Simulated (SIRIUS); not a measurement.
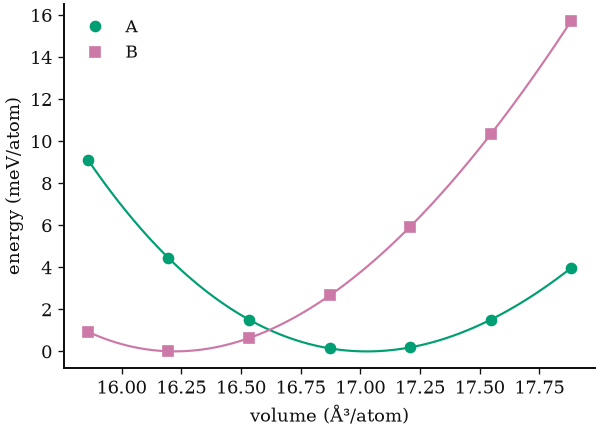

The figure compares two calculations of the energy against volume, each curve from its own zero. The first is for LiCl, space group Fm-3m (No. 225).

The cell holds 2 atoms.

Method: all-electron LAPW DFT, no spin polarisation; energies at scaled volumes of the given cell, shape and fractions fixed, counted from the fit's minimum, third-order Birch-Murnaghan fit (SIRIUS 7.12.0). Level: PBEsol.

```
         setting                                                              value
          k mesh                                                              9×9×9
     occupations                                                        Fermi–Dirac
  smearing width                                                            0.05 eV
      potentials                                               all electron FP LAPW
program settings  basis apw+lo standard, gk cutoff 3.41 1/bohr, pw cutoff 20 1/bohr
```

In the second, the level changes from PBEsol to PW91.

**Which of A and B is the second calculation, and what did the change do?**

A. The equilibrium volume rises from 16.22 to 17.03 Å³/atom (+5.0 %) and the bulk modulus falls from 35.2 to 32.2 GPa (−8.5 %).

V0 and the bulk modulus come from third-order Birch–Murnaghan fits.

Wall-clock times with 2 atoms in the input: PBEsol equation of state, 2.5 min; PW91 equation of state, 2.6 min. They ran on one thread of Arm Neoverse V2. The times give a sense of scale, and aren't a controlled comparison. The hosts were shared, so the times are rough.
